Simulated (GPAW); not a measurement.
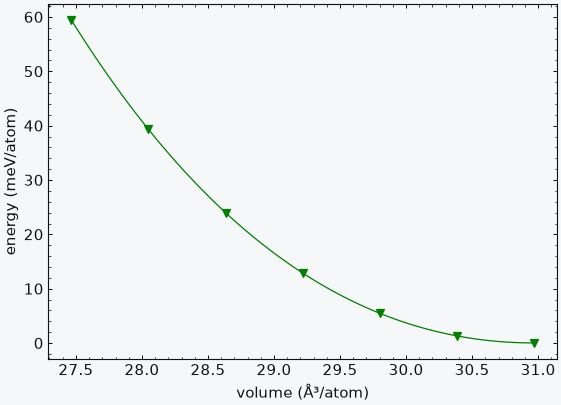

The picture above shows the energy against volume for InTe, space group Fm-3m (No. 225).

The given structure:
```
Te In
1.0
     0.00000    3.08000    3.08000
     3.08000    0.00000    3.08000
     3.08000    3.08000    0.00000
Te In
1 1
Direct
  0.50000 0.50000 0.50000
  0.00000 0.00000 0.00000
```

Calculation (GPAW 26.7.0): PAW DFT in plane waves, on a grid or in atomic orbitals, no spin polarisation; energies at scaled volumes of the given cell, shape and fractions fixed, counted from the fit's minimum, third-order Birch-Murnaghan fit. Level: PBE.

k mesh 6×6×6; occupations Fermi–Dirac; smearing width 0.05 eV; potentials PAW data sets made by gpaw setup for the functional; wave cutoff 600 eV; program settings basis pw.

**How stiff is the solid, and where is its volume at rest?**

A third-order Birch–Murnaghan fit gives V0 = 30.97 Å³/atom, B0 = 36.5 GPa and B′ = 5.9.

Note: the fit and the printed pressures don't fully agree, or the minimum lies near the end of the range.

The PBE equation of state behind this (2 atoms in its input) needed 70 s of wall time on one thread of Intel Xeon Platinum 8488C (Sapphire Rapids). The host was shared, so the time is rough.
